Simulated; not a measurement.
Read the following structure.

```cif
data_structure
_symmetry_space_group_name_H-M 'I 4 m m'
_symmetry_Int_Tables_number 107
_cell_length_a 3.8123
_cell_length_b 3.8123
_cell_length_c 5.3914
_cell_angle_alpha 90.000
_cell_angle_beta 90.000
_cell_angle_gamma 90.000
_cell_volume 78.36
loop_
_atom_site_label
_atom_site_type_symbol
_atom_site_symmetry_multiplicity
_atom_site_Wyckoff_symbol
_atom_site_fract_x
_atom_site_fract_y
_atom_site_fract_z
_atom_site_occupancy
Si1 Si 4 b 0.50000 0.00000 0.15726 1
Ni1 Ni 2 a 0.00000 0.00000 0.00000 1
```

Characterise the structure given above.

Formula: Si2Ni. Space group: I4mm (No. 107). Lattice: body-centred tetragonal. Counting shared atoms by their share gives 4 Si, 2 Ni, or 6 atoms. Within bonding distance, the neighbour counts come to Si 2 and Ni 4.

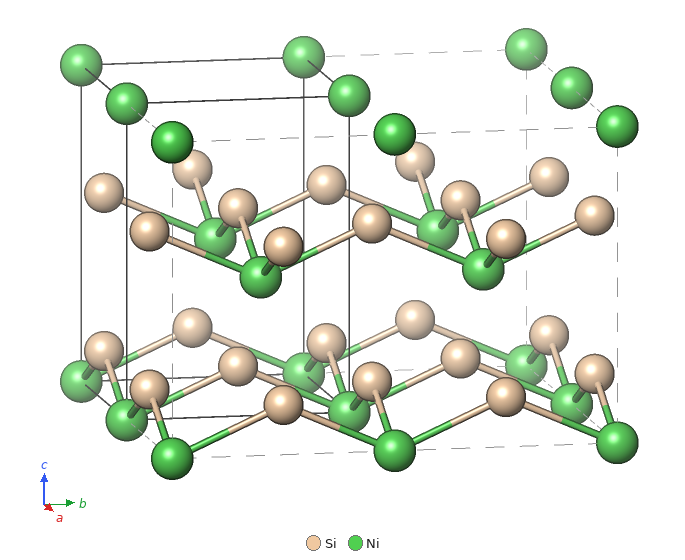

The image is a ball-and-stick drawing of a crystal, viewed slightly off an axis. The drawing covers 2×2×1 cells, and the solid lines enclose one conventional unit cell. Colours: silicon light orange, nickel green.

The structure comes from a structure as deposited in the Crystallography Open Database. The cell was then strained or its atoms displaced on purpose. It was run through an electronic-structure code as a DFT input.

At this level of theory the run's own cell isn't at rest (compressed, at 16 GPa and force components up to 4.8 eV/Å), so its distances can differ from those at equilibrium, the more so the softer the solid.

Run time: the PBEsol single point behind this (3 atoms in its input) took 20 s on one thread of Intel Xeon Platinum 8259CL (Skylake/Cascade Lake), with a peak memory of 0.58 GiB. The command was `dft run input.yaml --threads 1 --pin off --max-ram 2560MiB --backend cpu --events-out ev --progress --plain --runs-dir out`. The host was shared, so the time is rough. The program was a development build.
